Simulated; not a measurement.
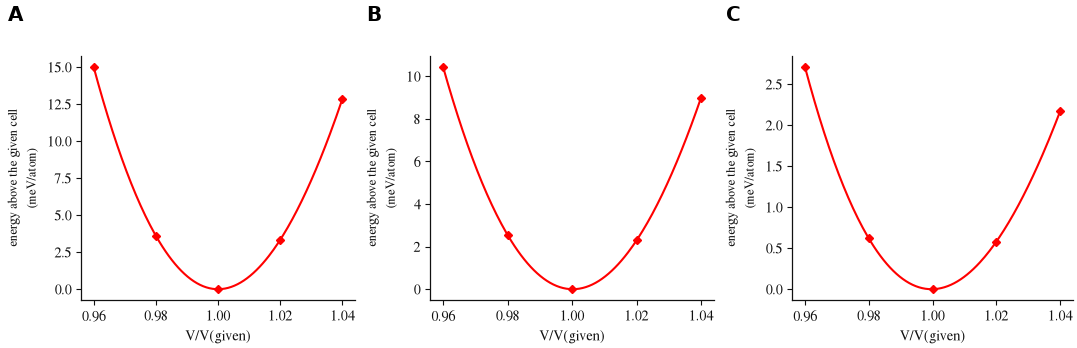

Each panel shows the energy above the given cell against V/V(given) for one of these solids: As₂Ru, Pnnm (No. 58), 16.4 Å³/atom; ScB₂, P6/mmm (No. 191), 9.6 Å³/atom; Tl₂O, R-3m (No. 166), 24.0 Å³/atom.

Computed with an electronic-structure code: plane-wave density functional theory, PAW datasets, Gaussian smearing 0.05 eV: equation of state, the given zero-pressure cell scaled in volume with shape and atoms relaxed (as far as symmetry leaves them free). Level: RPBE with D4, no spin polarisation. The state reached is without moments.

Match the panels to the solids.

Answer. A is As₂Ru (energy above the given cell from 0.00 meV/atom to 15.01 meV/atom); B is ScB₂ (energy above the given cell from 0.00 meV/atom to 10.44 meV/atom); C is Tl₂O (energy above the given cell from 0.00 meV/atom to 2.71 meV/atom).

For As₂Ru, limits of the calculation: a gap on the mesh alone may be smaller or close between its points.

For Tl₂O, limits of the calculation: a gap on the mesh alone may be smaller or close between its points; no spin-orbit coupling, which matters for these elements.

Run times: 15 of the runs behind this (inputs of 3 to 6 atoms) took 2 to 37 s of wall time each (median 16 s), on 4 threads of Arm Neoverse V1 or Arm Neoverse V2. Launch command: `dft run input.yaml --threads 4 --pin off --max-ram 8192MiB --backend cpu --events-out ev --progress --plain --runs-dir out`. The hosts were shared, and the program was a development build.
